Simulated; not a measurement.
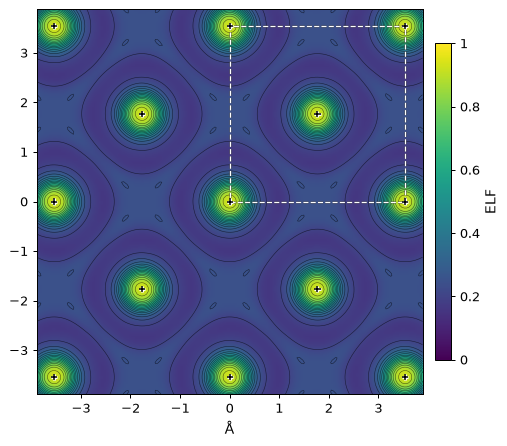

The ELF on a plane through atoms (crosses mark nuclei in the plane).

Computed with DFT, PBE, PAW with the program's default frozen-core files, scalar-relativistic.

Candidates:
A. Cu, a = 3.54 Å, b = 3.54 Å, c = 3.54 Å, α = 90.00°, β = 90.00°, γ = 90.00°. Space group Fm-3m; computed pressure about 13 GPa in this cell; computed without spin polarisation.
B. Ir, a = 2.74 Å, b = 2.74 Å, c = 3.84 Å, α = 90.00°, β = 90.00°, γ = 90.00°. Space group I4/mmm; changed on purpose from its base cell (equal xx and yy strain of +1 %, PAW files); computed without spin polarisation.
C. CdS, a = 5.85 Å, b = 5.85 Å, c = 5.85 Å, α = 90.00°, β = 90.00°, γ = 90.00°. Space group F-43m; a cell that goes back to a database of computed crystals (as listed there, or changed since), not necessarily the ambient phase; computed pressure about 2 GPa in this cell.

> Which system is this?

Candidate A: Cu on the (100) plane of the conventional cell, which holds Cu. Cu–Cu (2.50 Å): the ELF is about 0.20 at the midpoint (no localised pair shows between them).

Timing: 3 timed runs behind this took 2.2 to 4.5 s of wall time each, on one thread of Arm Neoverse V2 or Intel Xeon 6975P-C (Granite Rapids). Launch command: `dft run input.yaml --threads 1 --pin off --max-ram 3072MiB --backend cpu --events-out ev --progress --plain --runs-dir out`. The hosts were shared, so the times are rough. The program was a development build.
